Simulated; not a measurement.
System: Ti, space group Fm-3m (No. 225).

The given structure:
```yaml
crystal:
  lattice:
    - [0.00000, -2.03000, -2.03000]
    - [-2.03000, 0.00000, -2.03000]
    - [2.03000, 2.03000, -4.06000]
  atoms:
    - { symbol: Ti, position: [0.50000, 0.50000, 0.50000] }
    - { symbol: Ti, position: [0.00000, 0.00000, 0.00000] }
```

Displacement pattern for amplitude 1 (x, y, z for each atom, in the order of the cell):
```json
{"atom": "Ti1", "x": "0.41", "y": "0.41", "z": "0.82"}
{"atom": "Ti2", "x": "-0.41", "y": "-0.41", "z": "-0.82"}
```

Method: a normal mode of the cell frozen into a crystal at growing amplitude, by plane-wave density functional theory with PAW datasets, free energies less that of the undisturbed cell; scalar-relativistic. Level: PBEsol, no spin polarisation.

wave cutoff 420 eV; k mesh 18×18×20; occupations Gaussian; smearing width 0.15 eV; k shift (0, 0, 0) (mesh steps); start as given.

The points at mode amplitude −0.15, −0.05, 0.1 and 0.2 follow from computed ones by symmetry.

Describe the result: the energy change and force along the mode against mode amplitude. The mode amplitude takes the values −0.200, −0.150, −0.100, −0.050, 0.000, 0.025, 0.050, 0.075, 0.100, 0.125, 0.150, 0.175, 0.200 Å.

The energy rises on both sides of the starting structure, which is therefore the lowest of these points. The energy change is 59.4 meV/cell at mode amplitude −0.200 Å and 59.4 meV/cell at 0.200 Å; the lowest computed point is at mode amplitude 0.000 Å (0.0 meV/cell). The force along the mode falls from 0.60 eV/Å at mode amplitude −0.200 Å to −0.60 eV/Å at 0.200 Å, and changes sign near 0.000 Å. The harmonic force constant k (E = k x²/2 near the start) is 2.99 eV/Å².

```csv
"mode amplitude, largest move (Å)",energy change (meV/cell),force along the mode (eV/Å)
-0.200,59.4,0.60
-0.150,33.3,0.45
-0.100,14.8,0.30
-0.050,3.7,0.15
0.000,0.0,0.00
0.025,0.9,-0.07
0.050,3.7,-0.15
0.075,8.4,-0.22
0.100,14.8,-0.30
0.125,23.2,-0.37
0.150,33.3,-0.45
0.175,45.4,-0.52
0.200,59.4,-0.60
```

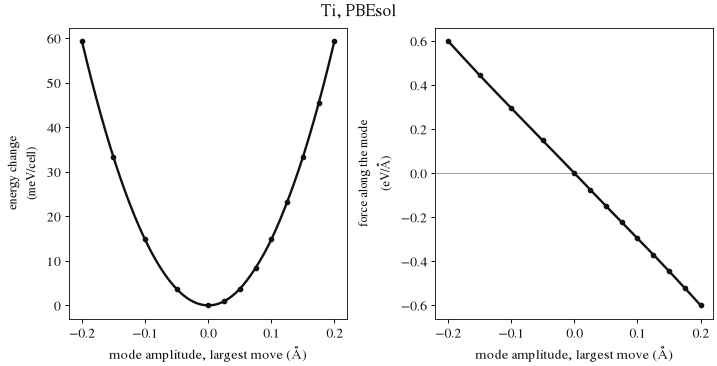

Keep in mind: reference crystal is not relaxed.

Run times: 9 of the runs behind this (PBEsol single point; inputs of 2 atoms) took 8.8 to 12 s of wall time each (median 9.3 s), on 2 threads of AMD EPYC 9R45 (Zen 5). Launch command: `dft run input.yaml --threads 2 --pin off --max-ram 5120MiB --backend cpu --events-out ev --progress --plain --runs-dir out`. The hosts were shared with other jobs. The program was a development build.
